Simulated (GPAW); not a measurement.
SnS2

```
Sn S
1.0
     3.63900    0.00000    0.00000
    -1.81950    3.15147    0.00000
     0.00000    0.00000    5.86800
Sn S
1 2
Cartesian
  0.0000 0.0000 0.0000
  1.8195 1.0505 4.4010
  0.0000 2.1010 1.4670
```

Space group P-3m1; computed pressure about 4 GPa in this cell.

Level of theory: GPAW Kohn-Sham DFT of a periodic cell, PBE, GPAW PAW data sets (gpaw-data 1.2.1) in GPAW.

Core electrons are frozen (PAW), and the valence fields are smoothed inside the atomic spheres.

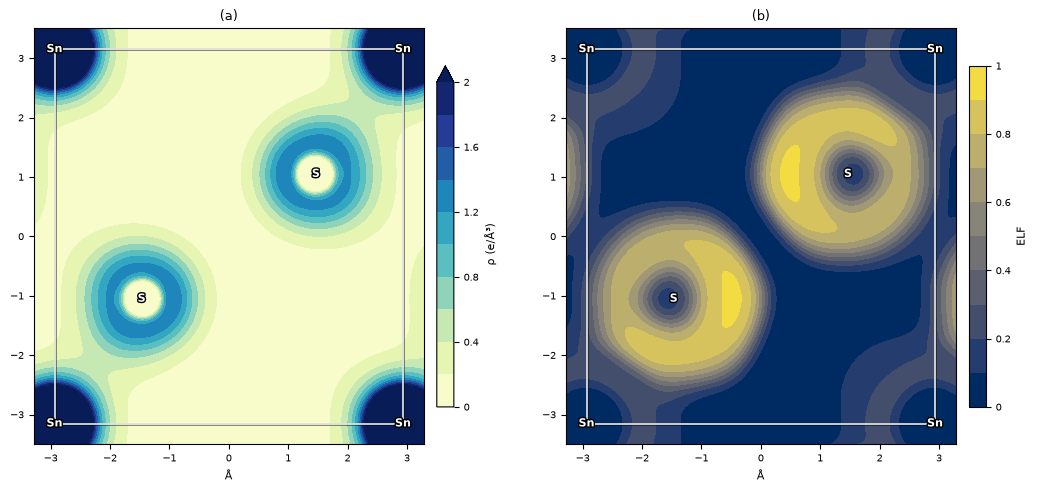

Figure 1. (a) valence electron density; (b) ELF on the (110) plane of the conventional cell.

What do the fields say about this system?

Answer.
- The plane passes through Sn and S nuclei.
- Sn–S (2.56 Å): ρ is about 0.46 e/Å³ halfway; the ELF peaks at about 0.85 in the valence shell of S, 0.9 Å from its nucleus, and is about 0.55 at the midpoint.
- Between the atoms the lowest density in this plane is 0.009 e/Å³.
- The ELF also peaks beside S, away from the bonds: lone-pair regions.

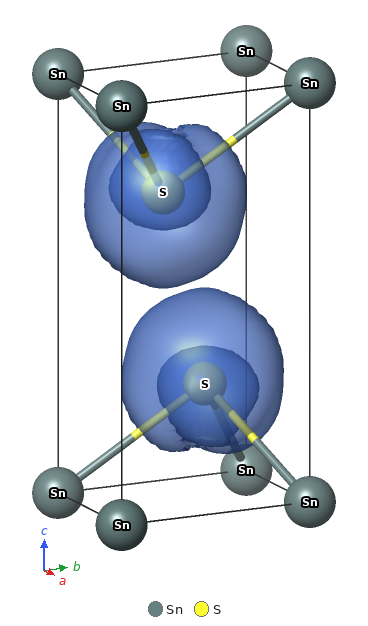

Figure 2. Isosurface of the electron localisation function at 0.75 (blue), seen slightly off an axis. Core shells and regions of very low density are left out. Sticks mark near contacts.

Describe the localisation domains.

Answer. At this value the surface marks out two regions wrapped around S (the valence shell of each), counted in one cell of 3 atoms. Regions shared between cells count once.

Does the calculation make it a metal, or give it a gap?

Answer. It is gapped, with a Kohn–Sham gap of 1.4 eV on the k-point mesh, an upper bound to the gap of this method.

The GPAW run behind this (3 atoms in its input) took 13 s on one thread of Arm Neoverse V1. The host was shared with other jobs.
